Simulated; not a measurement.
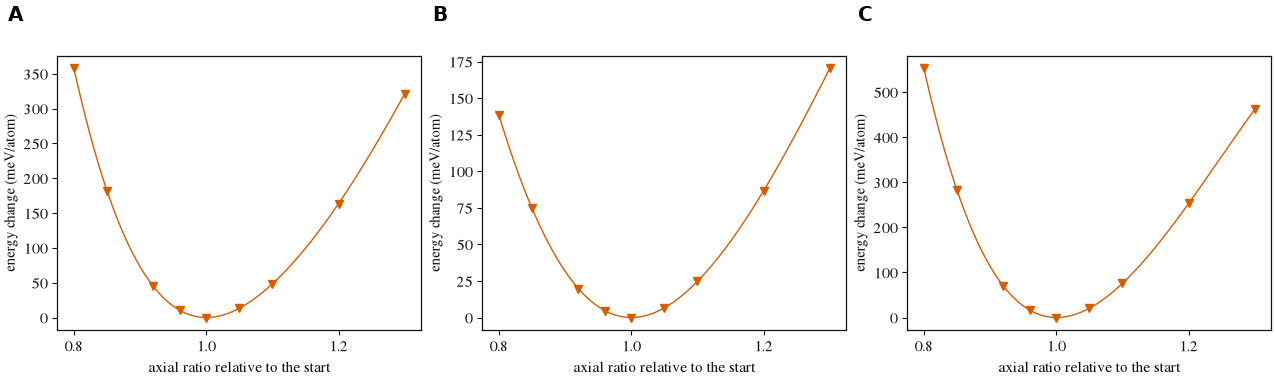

Each panel shows the energy change against relative axial ratio for one of these solids: PtSe₂, P-3m1 (No. 164), 19.9 Å³/atom, path axial; Si, P6_3/mmc (No. 194), 20.1 Å³/atom, path axial; TiO₂, P4_2/mnm (No. 136), 10.3 Å³/atom, path tetragonal.

Method: deformation of a crystal at fixed volume, lengths along the axis scaled against those across it, fractional coordinates fixed, by plane-wave density functional theory with PAW datasets, free energies less that of the undisturbed cell, pressure positive in compression; scalar-relativistic. Level: PBEsol, no spin polarisation.

Question: Match the panels to the solids.

Answer: A is TiO₂ (energy change from 0 meV/atom to 358 meV/atom); B is PtSe₂ (energy change from 0 meV/atom to 170 meV/atom); C is Si (energy change from 0 meV/atom to 553 meV/atom).

For PtSe₂, limits of the calculation: the atomic fractions, and in a volume scan the shape, are frozen while scaling, which makes layered, chain and framework solids too stiff.

For Si, limits of the calculation: gap closes along the scan on a mesh chosen for the insulator; narrow smearing for a metal; reference crystal is not relaxed; the atomic fractions, and in a volume scan the shape, are frozen while scaling, which makes layered, chain and framework solids too stiff.

For TiO₂, limits of the calculation: the atomic fractions, and in a volume scan the shape, are frozen while scaling, which makes layered, chain and framework solids too stiff.

Timing: 27 of the runs behind this (PBEsol single point; inputs of 3 to 6 atoms) needed 4.3 to 47 s of wall time each (median 7.3 s), on one thread of various AMD EPYC, Arm Neoverse and Intel Xeon processors. Launch command: `dft run input.yaml --threads 1 --pin off --max-ram 2560MiB --backend cpu --events-out ev --progress --plain --runs-dir out`. The hosts were shared, so the times are rough. The program was a development build.
